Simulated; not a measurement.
The coordinates of a crystal:

```yaml
crystal:
  lattice:
    - [3.26260, 0.00000, 0.00000]
    - [0.00000, 3.26260, 0.00000]
    - [0.00000, 0.00000, 3.26260]
  atoms:
    - { symbol: Cd, position: [0.50000, 0.50000, 0.50000] }
    - { symbol: Ag, position: [0.00000, 0.00000, 0.00000] }
```

What crystal do these data define?

Answer. Formula: CdAg. The structure has Pm-3m (No. 221) symmetry and a primitive cubic lattice. Prototype: caesium chloride (CsCl, B2) type. It has 2 atoms to the cell (1 Cd, 1 Ag). About every Cd there are eight Ag in a cubic arrangement at 2.83 Å. The coordination shell of Ag holds eight Cd in a cubic arrangement at 2.83 Å. The bonds build a three-dimensional framework.

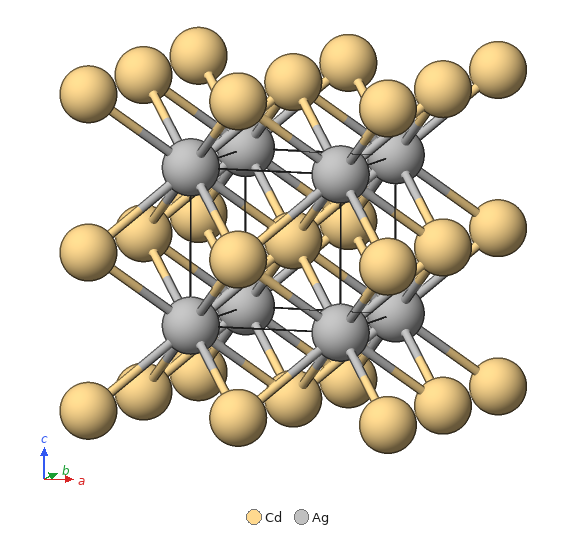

The image is a ball-and-stick drawing of a crystal, viewed slightly off an axis. The wireframe shows the conventional unit cell. Bonds that leave the box are completed with the atoms at their other ends. Colours: cadmium orange, silver light grey.

The structure comes from a structure as deposited in the Crystallography Open Database. The cell was then strained or its atoms displaced on purpose. An electronic-structure calculation with the program was run on it.

At this level of theory the cell isn't at rest (compressed, at 12 GPa), so its distances can differ from those at equilibrium, the more so the softer the solid.

Run time: the run behind this (2 atoms in its input) took 35 s of wall time on one thread (processor not recorded). The program was a development build.
